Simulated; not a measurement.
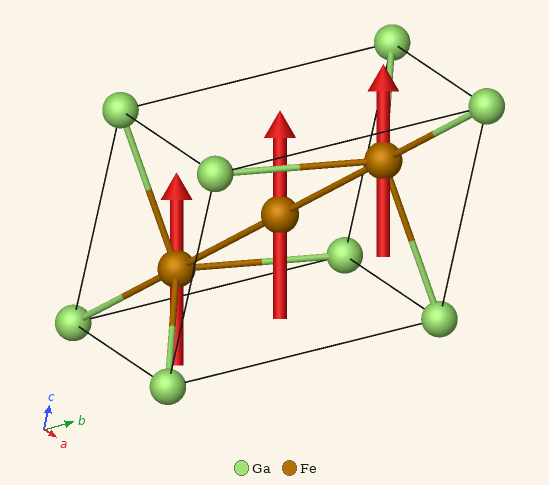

We look at a ball-and-stick model of the crystal slightly off an axis. The edges of the simulation cell are marked. Arrows are the site magnetic moments above 0.25 μB; longer means larger, and red and blue are up and down (without spin-orbit coupling the axis itself is arbitrary).

This is the state reached for GaFe$_{3}$. Method: DFT PBE, scalar-relativistic, plane waves, PAW; E_cut = 420 eV, k-grid 12×12×12, Gaussian smearing of 0.1 eV, collinear spins.

Q: What do the arrows say about the order?

A: Ferromagnetic (within this cell). Site moments: 3 Fe +2.0 to +2.4 μB. The net spin moment of the whole cell is 6.1 μB.

Provenance: a structure listed in the Materials Project, with elements exchanged, so it need not be a known form of the compound. Relaxation method: DFT PBE, scalar-relativistic, plane waves, PAW.

The PBE cell relaxation behind this (4 atoms in its input) took 2.6 min of wall time on one thread of Arm Neoverse N1, with a peak memory of 0.52 GiB. The host was shared, so the time is rough. The program was a development build.
